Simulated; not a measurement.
System: GaAs, space group P6_3mc (No. 186).

Starting cell:
```xyz
4
Lattice="4.0492 0.0000 0.0000 -2.0246 3.5067 0.0000 0.0000 0.0000 6.6730" Properties=species:S:1:pos:R:3 pbc="T T T"
Ga    0.0000    2.3378    6.6724
Ga    2.0246    1.1689    3.3359
As    0.0000    2.3378    2.4963
As    2.0246    1.1689    5.8328
```

Input of one of the runs behind the figure:
```
crystal:
  lattice:
    - [4.0492017765, 0.0, 0.0]
    - [-2.0246008883, 3.5067116035, 0.0]
    - [0.0, 0.0, 6.672978215]
  atoms:
    - { symbol: Ga, position: [0.3333333333, 0.6666666667, 0.9999088535] }
    - { symbol: Ga, position: [0.6666666667, 0.3333333333, 0.4999088535] }
    - { symbol: As, position: [0.3333333333, 0.6666666667, 0.3740911465] }
    - { symbol: As, position: [0.6666666667, 0.3333333333, 0.8740911465] }
basis:
  ecutwfc: 420
kpoints:
  mp_grid: { grid: [12, 12, 6] }
hamiltonian:
  xc: pbe
scf:
  occupations: { method: gaussian, width: 0.02 }
output:
  forces: true
  stress: true
  eigenvalues: true
```

Run as:
```bash
dft run input.yaml --threads 1 --pin off --max-ram 2560MiB --backend cpu --events-out ev --progress --plain --runs-dir out
```

How it was computed, with an electronic-structure code: energy, stress and cell of a relaxed crystal along a series of strains, atoms and what the cell freedom names relaxed within the symmetry; plane waves with PAW datasets, Γ-centred k mesh; energies extrapolated to zero smearing. Level: PBE, no spin polarisation.

wave cutoff 420 eV; k mesh 12×12×6; occupations Gaussian; smearing width 0.02 eV; strain kind biaxial in the ab plane; cell freedom length and tilt of c free.

Describe the result: the energy change, volume change and c/a against strain. The strain takes the values −4.5, −3.0, −1.5, 0.0, 1.5, 3.0, 4.5 %.

The energy rises on both sides of the starting structure, which is therefore the lowest of these points. The energy change is 50.00 meV/atom at strain −4.5 % and 39.40 meV/atom at 4.5 %; the lowest computed point is at strain 0.0 % (0.00 meV/atom), and no other minimum shows. The volume change rises from −7.19 % at strain −4.5 % to 7.76 % at 4.5 %. The c/a falls from 1.7560 at strain −4.5 % to 1.5561 at 4.5 %.

| strain (%) | energy change (meV/atom) | volume change (%) | c/a |
| --- | --- | --- | --- |
| −4.5 | 50.00 | −7.19 | 1.7560 |
| −3.0 | 21.54 | −4.83 | 1.7184 |
| −1.5 | 5.24 | −2.43 | 1.6826 |
| 0.0 | 0.00 | 0.00 | 1.6480 |
| 1.5 | 4.72 | 2.58 | 1.6167 |
| 3.0 | 18.19 | 5.16 | 1.5859 |
| 4.5 | 39.40 | 7.76 | 1.5561 |

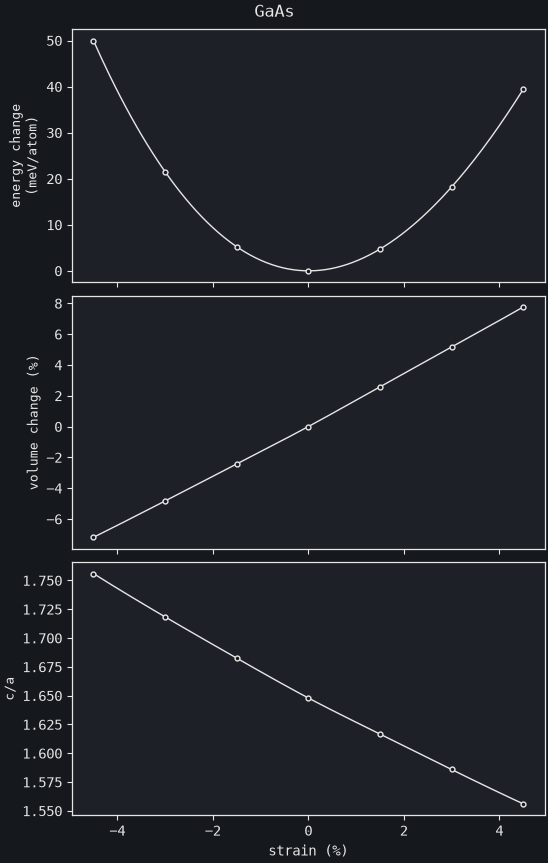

Limits of the calculation: a crossing between the sampled k points may be missed; the gap is small or closes, and spin-orbit coupling could change it; narrow smearing for a metal.

Wall-clock times with 4 atoms in the input: PBE single point, 24 s; PBE cell relaxation (6 runs), 73 s to 1.9 min each. They ran on one thread of Intel Xeon Platinum 8488C (Sapphire Rapids). Each time covers all that its run computed. The hosts were shared, so the times are rough. The program was a development build.
